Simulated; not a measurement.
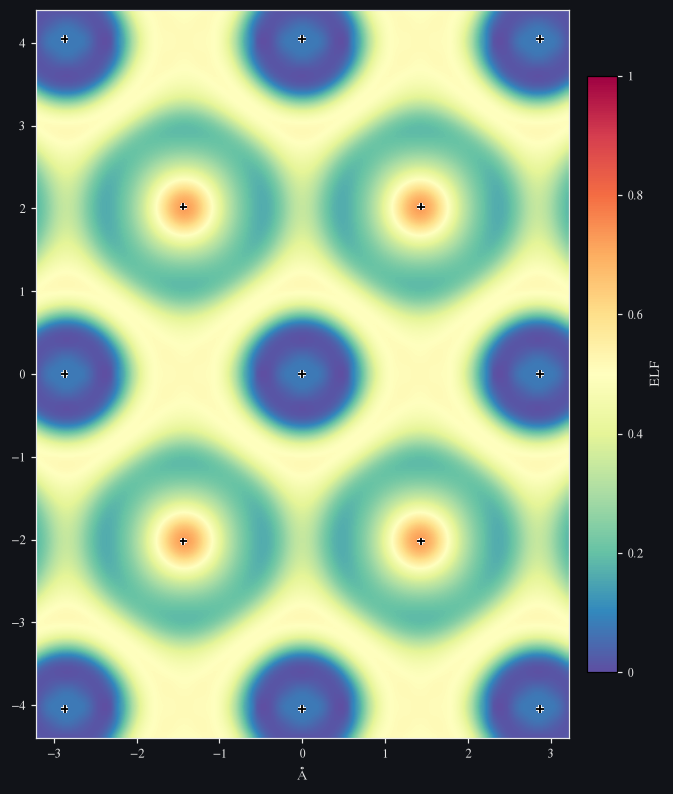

The electron localisation function on a plane through atoms (crosses mark nuclei in the plane).

Computed with DFT r2SCAN, scalar-relativistic, plane waves, PAW.

Candidates:
A. AlNi, a = 2.86 Å, b = 2.86 Å, c = 2.87 Å, α = 90.00°, β = 90.00°, γ = 89.99°. Space group P4/mmm; a structure from a database of computed crystals, not necessarily the ambient phase; computed without spin polarisation.
B. Ti2O, a = 2.95 Å, b = 2.95 Å, c = 4.81 Å, α = 90.00°, β = 90.00°, γ = 120.00°. Space group P-3m1; changed on purpose from its base cell (all atoms moved at random, sigma 0.15 A a component; relaxed back); computed without spin polarisation.
C. Ta2O5, a = 5.25 Å, b = 5.25 Å, c = 9.55 Å, α = 90.00°, β = 90.00°, γ = 90.00°. Space group I4mm; a structure from a database of computed crystals, not necessarily the ambient phase; changed on purpose from its base cell (all O atoms moved -0.050 Å, as atom 3 towards its neighbour atom 1 (Ta) at 1.884 A); not relaxed (largest force 1.5 eV/Å).

Question: Which candidate gave the map?

Answer: Candidate A: AlNi on the (110) plane of the standardised cell, which holds Al and Ni. Al–Ni (2.48 Å): the ELF is about 0.40 at the midpoint.

Wall time of the runs: r2SCAN single point (7 atoms), 15 s on 2 threads; r2SCAN cell relaxation (2 runs, 2 to 3 atoms), 2 to 2.6 min each on 1 to 2 threads. They ran on Intel Xeon 6975P-C (Granite Rapids) or Intel Xeon Platinum 8488C (Sapphire Rapids). The times give a sense of scale, and aren't a controlled comparison. The hosts were shared with other jobs. The program was a development build.
